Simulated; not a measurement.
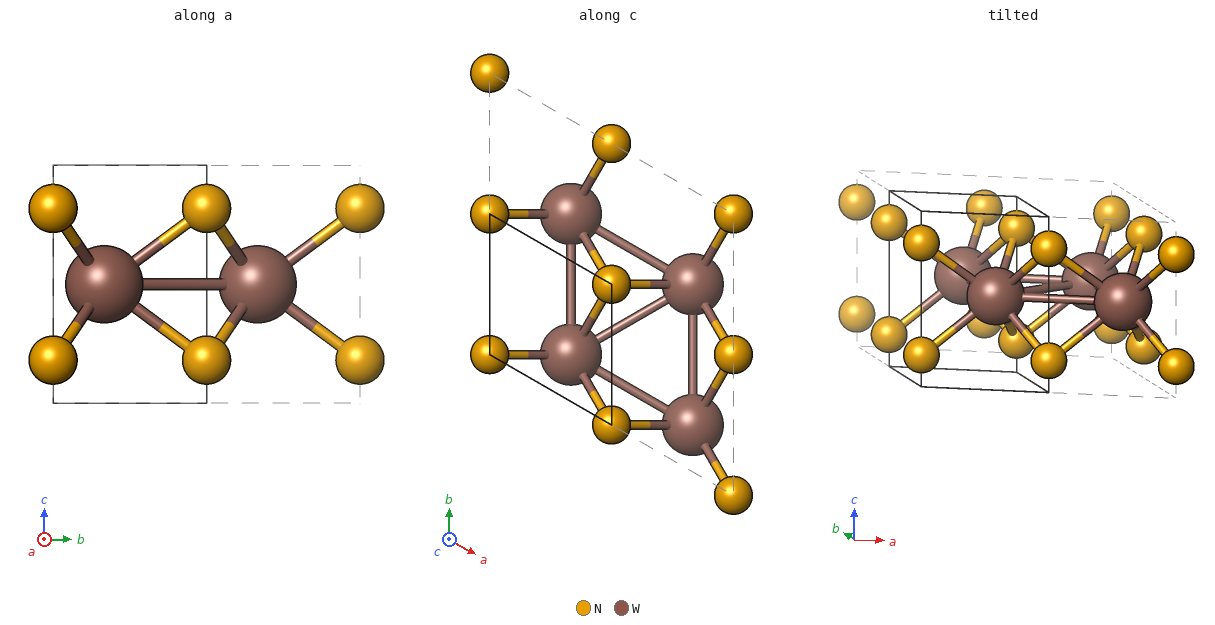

This ball-and-stick model is shown along the a axis, along the c axis and slightly off an axis. Solid lines give the conventional unit cell, repeated here 2×2×1 times. Cell: a = 2.896 Å, b = 2.896 Å, c = 3.889 Å, α = 90.00°, β = 90.00°, γ = 120.00°.

What can be read from this drawing?

The stoichiometry is WN₂. The symmetry is that of P-6m2 (No. 187), on a primitive hexagonal lattice. One cell contains 1 W, 2 N, 3 atoms in all. The N atoms are each bonded to three W and one N (about 2.1 Å to W, 1.4 Å to N). W is surrounded by six N and six W (about 2.1 Å to N, 2.9 Å to W). The bonds build a three-dimensional framework.

The structure was taken from a structure listed in the Materials Project. The geometry was optimised with DFT PBEsol, scalar-relativistic, plane waves, PAW.

Time and hardware: the PBEsol cell relaxation behind this (3 atoms in its input) took 18 s of wall time on 8 threads of Intel Xeon at 2.5 GHz (Skylake/Cascade Lake), with a peak memory of 0.51 GiB. The host was shared, so the time is rough. The program was a development build.
